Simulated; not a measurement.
# A series of single points on MoTe2

System: MoTe2 (Pm, 3 atoms in the cell).
Method: DFT LDA, scalar-relativistic, plane waves, PAW, no spin polarisation.

The 5 runs differ only in the geometry, by a shift of atoms along one path in a fixed cell. The shift s is measured from run 3: Mo3 moves along the Cartesian direction (0.00, 1.00, 0.00). The structure derives from a Materials Project entry.

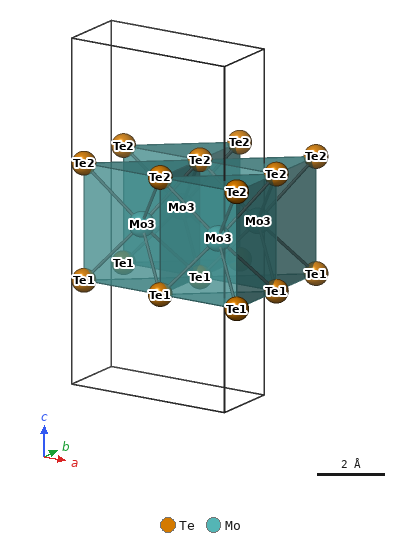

Figure 1. The structure of run 3 (polyhedral view of the 2 × 1 repeat of the cell, with the vacuum cut short, seen slightly off an axis; polyhedra are completed across the faces of the cell; atoms are numbered from 1 in the order of the input).

**Input of run 3**
```yaml
crystal:
  lattice:
    - [3.560232814, 0.0, 0.0]
    - [-1.780116407, 3.0832520603, 0.0]
    - [0.0, 0.0, 17.52405782]
  atoms:
    - { symbol: Te, position: [0.3333333333, 0.6666666667, 0.89785545] }
    - { symbol: Te, position: [0.3333333333, 0.6666666667, 0.10214455] }
    - { symbol: Mo, position: [-0.0842641523, 0.0, 0.0] }
basis:
  ecutwfc: 420
kpoints:
  mp_grid: { grid: [12, 12, 2] }
hamiltonian:
  xc: lda
scf:
  occupations: { method: gaussian, width: 0.05 }
output:
  forces: true
  stress: true
  eigenvalues: true
```

Command:
```bash
dft run input.yaml --threads 1 --pin off --max-ram 2560MiB --backend cpu --events-out ev --progress --plain --runs-dir out
```

Run 4 differs from it as follows:
```diff
-    - { symbol: Mo, position: [-0.0842641523, 0.0, 0.0] }
+    - { symbol: Mo, position: [-0.0599391868, 0.048649931, 0.0] }
```

**Results, with one run withheld**

| run | shift s of Mo3 (Å) | free energy per atom, from the lowest run given (meV) | pressure (GPa) | gap on the mesh (eV) | force along the path (eV/Å) |
| --- | --- | --- | --- | --- | --- |
| 1 | −0.3000 | 219.28 | 0.84 | 0.36 | 3.661 |
| 2 | −0.1500 | 68.89 | −0.11 | 0.65 | 2.263 |
| 3 | 0.0000 | 0.00 | −0.64 | 0.69 | 0.443 |
| 4 | 0.1500 | ? | ? | ? | ? |
| 5 | 0.3000 | 156.97 | 0.12 | 0.38 | −3.598 |

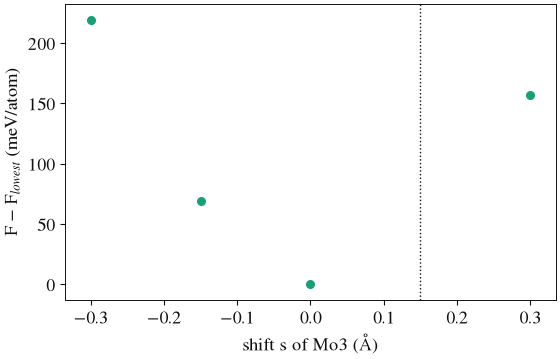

Figure 2. Free energy per atom of the runs given; the dotted line marks run 4.

Estimate the energy of run 4 from the others.

A quadratic polynomial in the coordinate, fitted to the 4 runs given, misses them by at most 3.65 meV per atom. With x = s + 0.0375, it reads F = 9.6533 − 261.76 x + 2064.9 x² (meV per atom). At run 4 it gives 33.17 meV per atom, and the run itself gives 27.73. The slope of the fit gives a force −dF/ds of −1.538 eV/Å along the path (summed over the atoms that move), and the printed forces give −1.567 eV/Å. The fit has its minimum at s = 0.0259 Å. The gap on the mesh lies between 0.36 eV (run 1) and 0.73 eV (run 4); run 4 has 0.73 eV. These are gaps of this functional on this mesh, which can miss the band edges; they aren't the measured gap.

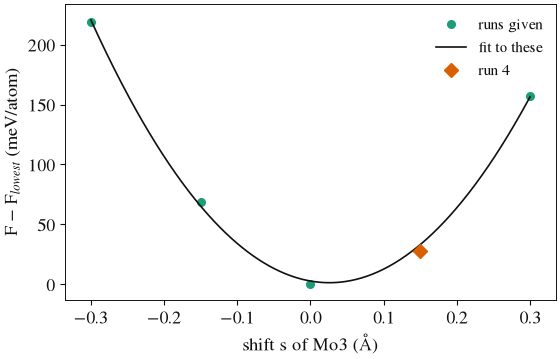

Figure 3. The fit and the withheld run.

**Output, shortened to warnings, some set-up lines, iterations and results (run 4)**
```
Basis set: ecut = 420 eV, 3701 PW (Γ)
Symmetry: 2 space group operations
k-points: 148 of 288 (time reversal used)
Initial density: superposition of atomic densities (neutral atoms: chi_scale 0, normalization atom), corrected by the library's trained network
[...]
SCF iter   1: F=—  HF=-18497.233721 eV  |F-HF|=—  |Δ(HF+E_count)|=         —  Δρ=4.73e-3  dr2=2.52e-2  ethr=1.77e-3  ⟨swp⟩=9.3  Hψ=21172  notcnv=0
SCF iter   2: F=—  HF=-18497.229750 eV  |F-HF|=—  |Δ(HF+E_count)|=   3.97e-3  Δρ=2.54e-3  dr2=7.89e-3  ethr=5.47e-5  ⟨swp⟩=2.2  Hψ=7235  notcnv=0  defer=124
SCF iter   3: F=—  HF=-18497.230129 eV  |F-HF|=—  |Δ(HF+E_count)|=   3.79e-4  Δρ=1.56e-3  dr2=1.26e-2  ethr=1.72e-5  ⟨swp⟩=2.0  Hψ=5543  notcnv=0
SCF iter   4: F=—  HF=-18497.228878 eV  |F-HF|=—  |Δ(HF+E_count)|=   1.25e-3  Δρ=2.20e-4  dr2=1.12e-4  ethr=1.72e-5  ⟨swp⟩=2.0  Hψ=4741  notcnv=0
SCF iter   5: F=—  HF=-18497.228902 eV  |F-HF|=—  |Δ(HF+E_count)|=   2.45e-5  Δρ=5.05e-5  dr2=1.03e-5  ethr=2.43e-7  ⟨swp⟩=2.0  Hψ=5311  notcnv=0
SCF iter   6: F=—  HF=-18497.228938 eV  |F-HF|=—  |Δ(HF+E_count)|=   3.62e-5  Δρ=2.30e-5  dr2=1.95e-6  ethr=2.25e-8  ⟨swp⟩=2.1  Hψ=5348  notcnv=0
SCF iter   7: F=—  HF=-18497.228939 eV  |F-HF|=—  |Δ(HF+E_count)|=   7.70e-7  Δρ=6.65e-6  dr2=1.67e-7  ethr=4.23e-9  ⟨swp⟩=3.0  Hψ=7420  notcnv=0
SCF iter   8: F=-18497.228939 eV  HF=-18497.228939 eV  |F-HF|=5.46e-11  |Δ(HF+E_count)|=   7.95e-8  Δρ=1.63e-6  dr2=7.06e-9  ethr=2.17e-10  ⟨swp⟩=6.8  Hψ=16543  notcnv=0
SCF 1 converged in 8 iterations: F = -18497.228939 eV  dr2 = 7.06e-9
SCF converged after 8 iterations
Free energy (F): -18497.228939 eV
Harris-Foulkes:  -18497.228939 eV  (|F-HF|=5.46e-11)
Internal energy: -18497.228939 eV  (E = F + TS)
E sigma→0 (E₀):  -18497.228939 eV
Fermi energy:    2.278743 eV
--- Per-component energies (eV) ---
  E_band       = -1063.217319
  E_kinetic    = 807.308423
  E_local      = -27300.580837  (includes V_loc(G=0)·N_el)
  E_nonlocal   = -459.826777
  E_hartree    = 13621.331913
  E_xc         = -430.289956
  E_vxc        = -438.622134  (∫ρ·V_xc dr)
  E_paw        = -12110.693125  (= ΣΔE_a)
  E_vpaw       = -914.150161  (= ΣTr[D̂ρ^β])
  E_aug_tail   = -0.000373  (compensation charges beyond the density's cutoff)
  E_ewald      = 7373.691654
  E_core_change = 1.830139  (= ΣΔE_core)
  E_smearing   = -0.000000  (= −TS)
  E_closure    = 0.000000  (closes the sum)
  Σ components = -18497.228939   (vs F -18497.228939, Δ=0.00e0)
--- Forces (eV/Å), atoms counted from 1 ---
  atom   1  Te    -1.67357724     0.78342206    -0.30868628
  atom   2  Te    -1.67357724     0.78342206     0.30868628
  atom   3  Mo     3.34716861    -1.56684908     0.00000000
  max |Σ_I F_I| component: 1.41e-5 eV/Å
--- Stress (GPa, compression-positive) ---
       -2.201922       1.625823       0.000000
        1.625823      -0.538064       0.000000
        0.000000       0.000000       0.920070
  P = ⅓ Tr σ = -0.6066 GPa (-6.066 kbar)
```

Time and hardware: 5 timed runs behind this (LDA single point; inputs of 3 atoms) took 66 to 79 s of wall time each (median 72 s), on one thread of AMD EPYC (Zen 3). The hosts were shared, and the program was a development build.
